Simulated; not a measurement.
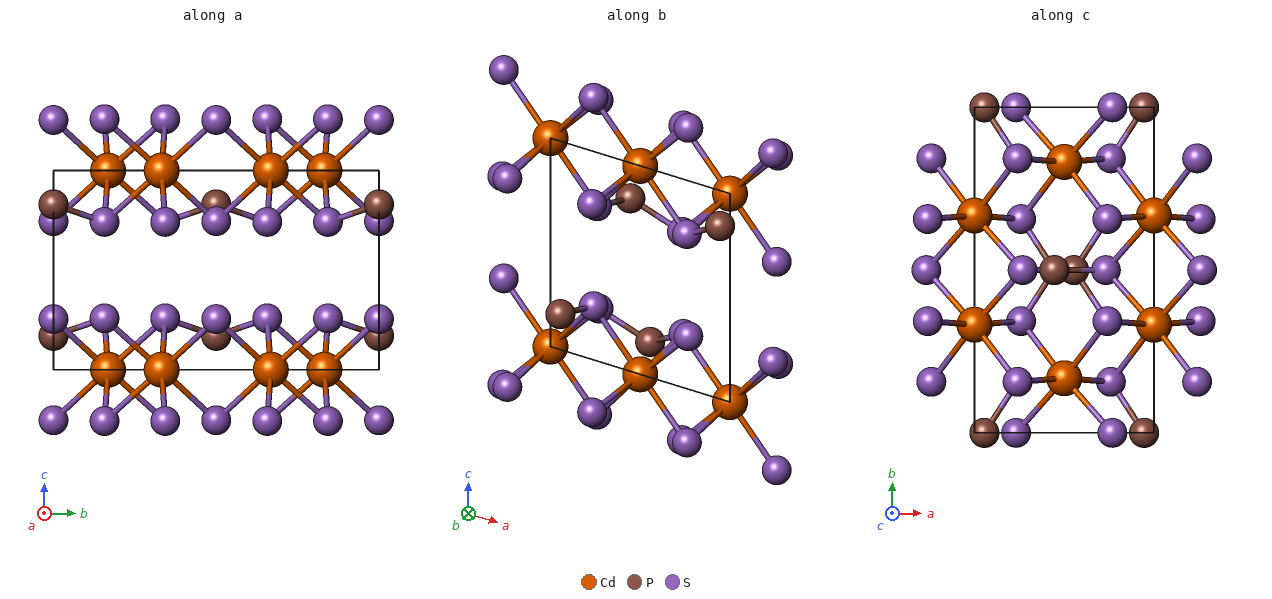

Structure drawing (ball-and-stick), viewed along the a axis, along the b axis and along the c axis. The conventional unit cell is drawn as a box. Some neighbours outside the box are added.

The cell is given by a = 6.213 Å, b = 10.762 Å, c = 6.892 Å, α = 90.00°, β = 107.18°, γ = 90.00°.

The composition is CdPS₃.

Q: Which of the Bravais lattices applies?

A: Base-centred monoclinic.

Q: How many neighbours does Cd have, and of what kind?

A: Each Cd has six S in a distorted octahedral arrangement at about 2.7 Å.

Q: Does the bonding give isolated units, chains, sheets or a framework?

A: The contacts within bonding distance build CdPS3 layers parallel to (001).

The structure was taken from a structure listed in the Materials Project. Earlier steps of the study may have refined or changed the cell and positions. A calculation with the program used it as input.

The LDA single point behind this (10 atoms in its input) took 14 s of wall time on 4 threads of Intel Xeon Platinum 8259CL (Skylake/Cascade Lake), with a peak memory of 0.86 GiB. The host was shared with other jobs. The program was a development build.
